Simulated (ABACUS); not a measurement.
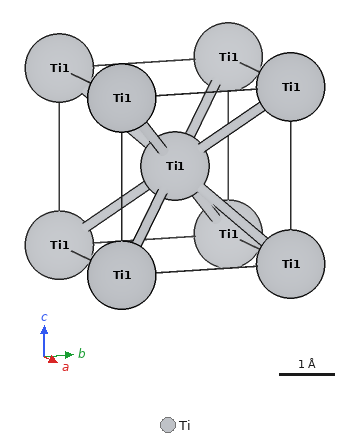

Fig. 1: The structure (ball-and-stick view of the cell 2 times as large as that of the calculation, set on its symmetry axes, seen slightly off an axis; atoms are numbered from 1 in the order of the input). Near neighbours in the crystal (not all of them lie inside the picture): Ti has 8 Ti at 2.84 Å.

# Ti: band-structure run (part 1 of 2)

- system: Ti (Im-3m, 1 atom in the cell)
- method: Kohn-Sham DFT of a periodic cell, r2SCAN, SG15 ONCV 1.2 PBE, no spin polarisation (ABACUS 3.10.1)

The structure derives from an entry of the Crystallography Open Database.

Output:
```
ABACUS v3.10.1

               Atomic-orbital Based Ab-initio Computation at UStc

 ------------------------------------------------------------------------------------

 READING GENERAL INFORMATION
                           global_out_dir = OUT.Ti/
                           global_in_card = INPUT
                               pseudo_dir = ./
                              orbital_dir = ./
                                    DSIZE = 4
                                    GSIZE = 1

 READING UNITCELL INFORMATION
                                    ntype = 1
                  lattice constant (Bohr) = 1.88973
              lattice constant (Angstrom) = 1

 READING ATOM TYPE 1
                               atom label = Ti
                      L=0, number of zeta = 3
                      L=1, number of zeta = 2
                      L=2, number of zeta = 2
                      L=3, number of zeta = 1
             number of atom for this type = 1

                        TOTAL ATOM NUMBER = 1
DIRECT COORDINATES
    atom                   x                   y                   z     mag                  vx                  vy                  vz
taud_Ti1            0.0000000000        0.0000000000        0.0000000000  0.0000        0.0000000000        0.0000000000        0.0000000000

                          Volume (Bohr^3) = 119.284
                             Volume (A^3) = 17.676

 Lattice vectors: (Cartesian coordinate: in unit of a_0)
               -1.641              +1.641              +1.641
               +1.641              -1.641              +1.641
               +1.641              +1.641              -1.641
 Reciprocal vectors: (Cartesian coordinate: in unit of 2 pi/a_0)
                   +0           +0.304692           +0.304692
            +0.304692                  +0           +0.304692
            +0.304692           +0.304692                  +0
 The esolver type has been set to : ksdft_lcao

                PAO radial cut off (Bohr) = 10

 Read in pseudopotential file is Ti_ONCV_PBE-1.2.upf
                     pseudopotential type = NC
          exchange-correlation functional = PBE
                 nonlocal core correction = 0
                        valence electrons = 12
                                     lmax = 2
                           number of zeta = 0
                     number of projectors = 6
                           L of projector = 0
                           L of projector = 0
                           L of projector = 1
                           L of projector = 1
                           L of projector = 2
                           L of projector = 2
 XC functional updated to : MGGA_X_R2SCAN+MGGA_C_R2SCAN
          exchange-correlation functional = MGGA_X_R2SCAN+MGGA_C_R2SCAN
     initial pseudo atomic orbital number = 0

 SETUP THE ELECTRONS NUMBER
            electron number of element Ti = 12
      total electron number of element Ti = 12
            AUTOSET number of electrons:  = 12
                           occupied bands = 6
                                   NLOCAL = 26
                                   NBANDS = 16
                                   NBANDS = 16
                                   NLOCAL = 26

%%%%%%%%%%%%%%%%%%%%%%%%%%%%%%%%%%%%%%%%%%%%%%%%%%%%%%%%%%%%%%%%%%%%%%%%%%%%%%%%%%%%%%%%%%%%%%%%%%%%%%%%%%
 Warning: the number of valence electrons in pseudopotential > 4 for Ti: [Ar] 3d2 4s2
 Pseudopotentials with additional electrons can yield (more) accurate outcomes, but may be less efficient.
 If you're confident that your chosen pseudopotential is appropriate, you can safely ignore this warning.
%%%%%%%%%%%%%%%%%%%%%%%%%%%%%%%%%%%%%%%%%%%%%%%%%%%%%%%%%%%%%%%%%%%%%%%%%%%%%%%%%%%%%%%%%%%%%%%%%%%%%%%%%%

 SETUP THE PLANE WAVE BASIS
 energy cutoff for charge/potential (unit:Ry) = 400
            fft grid for charge/potential = [ 36, 36, 36 ]
                        fft grid division = [ 3, 3, 3 ]
        big fft grid for charge/potential = [ 12, 12, 12 ]
                                     nbxx = 432
                                     nrxx = 11664

 SETUP PLANE WAVES FOR CHARGE/POTENTIAL
                    number of plane waves = 15995
                         number of sticks = 861

 PARALLEL PW FOR CHARGE/POTENTIAL
     PROC   COLUMNS(POT)             PW
        1            215           3999
        2            215           3999
        3            216           3999
        4            215           3998
 --------------- sum -------------------
        4            861          15995
                            number of |g| = 177
                                  max |g| = 36.0209
                                  min |g| = 0

----------- Double Check Mixing Parameters Begin ------------
mixing_type: broyden
mixing_beta: 0.7
mixing_gg0: 1
mixing_gg0_min: 0.1
mixing_ndim: 8
----------- Double Check Mixing Parameters End ------------

 LATTICE VECTORS: (CARTESIAN COORDINATE: IN UNIT OF A0)
               -1.641              +1.641              +1.641
               +1.641              -1.641              +1.641
               +1.641              +1.641              -1.641
                       right hand lattice = 1
                                   NORM_A = 2.8423
                                   NORM_B = 2.8423
                                   NORM_C = 2.8423
                           ALPHA (DEGREE) = 109.471
                           BETA  (DEGREE) = 109.471
                           GAMMA (DEGREE) = 109.471

 The lattice vectors have been changed (STRU_SIMPLE.cif)

(for optimal symmetric configuration:)
                             BRAVAIS TYPE = 2
                     BRAVAIS LATTICE NAME = 02. Cubic I (body-centered)
                                    ibrav = 2
                                    IBRAV = 2
                                  BRAVAIS = BODY CENTERED CUBIC
                       LATTICE CONSTANT A = 3.282
Original cell was already a primitive cell.
                        ROTATION MATRICES = 48
              PURE POINT GROUP OPERATIONS = 48
                   SPACE GROUP OPERATIONS = 48
                              POINT GROUP = O_h
               POINT GROUP IN SPACE GROUP = O_h

 SETUP K-POINTS
                                    nspin = 1
                   Input type of k points = Monkhorst-Pack(Gamma)
                                   nkstot = 512
                       right hand lattice = 1
(for reciprocal lattice: )
                             BRAVAIS TYPE = 3
                     BRAVAIS LATTICE NAME = 03. Cubic F (face-centered)
                                    ibrav = 3
                       right hand lattice = 1
(for k-lattice: )
                             BRAVAIS TYPE = 3
                     BRAVAIS LATTICE NAME = 03. Cubic F (face-centered)
                                    ibrav = 3
                       right hand lattice = 1
                        ROTATION MATRICES = 48
                               nkstot_ibz = 29
K-POINTS REDUCTION ACCORDING TO SYMMETRY
     IBZ    DIRECT_X    DIRECT_Y    DIRECT_Z  WEIGHT  ibz2bz
       1  0.00000000  0.00000000  0.00000000  0.0020       0
       2 -0.12500000  0.12500000  0.00000000  0.0234       1
       3 -0.25000000  0.25000000  0.00000000  0.0234       2
       4 -0.37500000  0.37500000  0.00000000  0.0234       3
       5  0.50000000  0.50000000  0.00000000  0.0117       4
       6 -0.25000000  0.12500000  0.12500000  0.0469       9
       7 -0.12500000  0.37500000 -0.25000000  0.0938      10
       8  0.50000000  0.37500000  0.12500000  0.0938      11
       9  0.50000000  0.25000000  0.25000000  0.0469      18
      10  0.37500000  0.37500000  0.25000000  0.0469      19
      11 -0.12500000  0.37500000 -0.12500000  0.0156      73
      12  0.50000000  0.25000000  0.12500000  0.0469      74
      13  0.37500000  0.37500000  0.12500000  0.0234      75
      14 -0.12500000  0.12500000  0.12500000  0.0117      79
      15  0.37500000  0.25000000  0.25000000  0.0469      82
      16 -0.25000000  0.12500000  0.25000000  0.0469      86
      17 -0.37500000  0.37500000  0.12500000  0.0469      93
      18 -0.37500000  0.25000000  0.25000000  0.0469      94
      19  0.50000000  0.50000000  0.12500000  0.0234     100
      20  0.50000000  0.37500000  0.25000000  0.0938     101
      21  0.37500000  0.37500000  0.37500000  0.0156     109
      22  0.25000000  0.25000000  0.25000000  0.0039     146
      23  0.25000000  0.25000000 -0.25000000  0.0117     150
      24 -0.37500000  0.37500000  0.25000000  0.0469     157
      25  0.50000000  0.50000000  0.25000000  0.0234     164
      26  0.50000000  0.37500000  0.37500000  0.0469     165
      27 -0.37500000  0.37500000  0.37500000  0.0117     221
      28  0.50000000  0.50000000  0.37500000  0.0234     228
      29  0.50000000  0.50000000  0.50000000  0.0020     292

                               nkstot now = 29
[... K-POINTS DIRECT COORDINATES: 29 rows ...]

           k-point number in this process = 29
       minimum distributed K point number = 29
[... stars of the k points ...]

[... K-POINTS CARTESIAN COORDINATES: 29 rows ...]

[... K-POINTS DIRECT COORDINATES: 29 rows ...]

 SETUP PLANE WAVES FOR WAVE FUNCTIONS
     energy cutoff for wavefunc (unit:Ry) = 100
              fft grid for wave functions = [ 36, 36, 36 ]
                    number of plane waves = 3319
                         number of sticks = 303

 PARALLEL PW FOR WAVE FUNCTIONS
     PROC   COLUMNS(POT)             PW
        1             76            830
        2             76            830
        3             76            830
        4             75            829
 --------------- sum -------------------
        4            303           3319

 SET NONLOCAL PSEUDOPOTENTIAL PROJECTORS
 max number of nonlocal projetors among all species is 6

 -------------------------------------------
 SELF-CONSISTENT
 -------------------------------------------

 SETUP SEARCHING RADIUS FOR PROGRAM TO SEARCH ADJACENT ATOMS
                  longest orb rcut (Bohr) = 7
   longest nonlocal projector rcut (Bohr) = 2.52
                     search radius (Bohr) = 19
              searching radius is (Bohr)) = 19
         searching radius unit is (Bohr)) = 1.89
                         PeriodicBoundary = 1
                        Radius(unit:lat0) = 10.1
                                   glayer = [ 6, 6, 6 ]
                             glayer_minus = [ 5, 5, 5 ]

Find the coordinate range of the input atom(unit:lat0).
                                  min_tau = [ -24.6, -24.6, -24.6 ]
                                  max_tau = [ 24.6, 24.6, 24.6 ]
                                BoxNumber = [ 11, 11, 11 ]

 SETUP EXTENDED REAL SPACE GRID FOR GRID INTEGRATION
                          real space grid = [ 36, 36, 36 ]
                 big cell numbers in grid = [ 12, 12, 12 ]
             meshcell numbers in big cell = [ 3, 3, 3 ]
                        extended fft grid = [ 20, 20, 20 ]
                dimension of extened grid = [ 53, 53, 53 ]
                            UnitCellTotal = 125
              Atom number in sub-FFT-grid = 1
    Local orbitals number in sub-FFT-grid = 26
                                ParaV.nnr = 25181
                                 init_chg = atomic

 LCAO ALGORITHM --------------- ION=   1  ELEC=   1--------------------------------

 Density error is 0.0773688579961
----------------------------------------------------------
     Energy           Rydberg                 eV
----------------------------------------------------------
 E_KohnSham     -115.3410196697      -1569.2950806386
 E_Harris       -117.5862216678      -1599.8426209727
 E_Fermi        1.0044323825         13.6660036575
----------------------------------------------------------

 LCAO ALGORITHM --------------- ION=   1  ELEC=   2--------------------------------

 Density error is 0.0194869113114
----------------------------------------------------------
     Energy           Rydberg                 eV
----------------------------------------------------------
 E_KohnSham     -115.3759301479      -1569.7700620616
 E_Harris       -114.6927286606      -1560.4746289518
 E_Fermi        0.9496010571         12.9199852029
----------------------------------------------------------

 LCAO ALGORITHM --------------- ION=   1  ELEC=   3--------------------------------

 Density error is 0.00464281593587
----------------------------------------------------------
     Energy           Rydberg                 eV
----------------------------------------------------------
 E_KohnSham     -115.3815862691      -1569.8470175389
 E_Harris       -115.3814669570      -1569.8453942145
 E_Fermi        0.9639677131         13.1154535868
----------------------------------------------------------

 LCAO ALGORITHM --------------- ION=   1  ELEC=   4--------------------------------

 Density error is 0.00139979183112
----------------------------------------------------------
     Energy           Rydberg                 eV
----------------------------------------------------------
 E_KohnSham     -115.3817198294      -1569.8488347197
 E_Harris       -115.3756682831      -1569.7664992076
 E_Fermi        0.9630027469         13.1023245469
----------------------------------------------------------

 LCAO ALGORITHM --------------- ION=   1  ELEC=   5--------------------------------

 Density error is 0.000602130561582
----------------------------------------------------------
     Energy           Rydberg                 eV
----------------------------------------------------------
 E_KohnSham     -115.3817208579      -1569.8488487125
 E_Harris       -115.3899970266      -1569.9614517642
 E_Fermi        0.9632411707         13.1055684697
----------------------------------------------------------

 LCAO ALGORITHM --------------- ION=   1  ELEC=   6--------------------------------

 Density error is 6.3725209629e-05
----------------------------------------------------------
     Energy           Rydberg                 eV
----------------------------------------------------------
 E_KohnSham     -115.3817211046      -1569.8488520693
 E_Harris       -115.3821440537      -1569.8546065873
 E_Fermi        0.9631009486         13.1036606499
----------------------------------------------------------

 LCAO ALGORITHM --------------- ION=   1  ELEC=   7--------------------------------

 Density error is 7.9042688916e-06
----------------------------------------------------------
     Energy           Rydberg                 eV
----------------------------------------------------------
 E_KohnSham     -115.3817211093      -1569.8488521329
 E_Harris       -115.3819341736      -1569.8517510221
 E_Fermi        0.9631057287         13.1037256871
----------------------------------------------------------

 LCAO ALGORITHM --------------- ION=   1  ELEC=   8--------------------------------

 Density error is 3.05317003924e-06
----------------------------------------------------------
     Energy           Rydberg                 eV
----------------------------------------------------------
 E_KohnSham     -115.3817211100      -1569.8488521425
 E_Harris       -115.3816203966      -1569.8474818672
 E_Fermi        0.9630993750         13.1036392396
----------------------------------------------------------

 LCAO ALGORITHM --------------- ION=   1  ELEC=   9--------------------------------

 Density error is 1.07436663094e-06
----------------------------------------------------------
     Energy           Rydberg                 eV
----------------------------------------------------------
 E_KohnSham     -115.3817211100      -1569.8488521424
 E_Harris       -115.3816857541      -1569.8483711014
 E_Fermi        0.9631007598         13.1036580816
----------------------------------------------------------
```
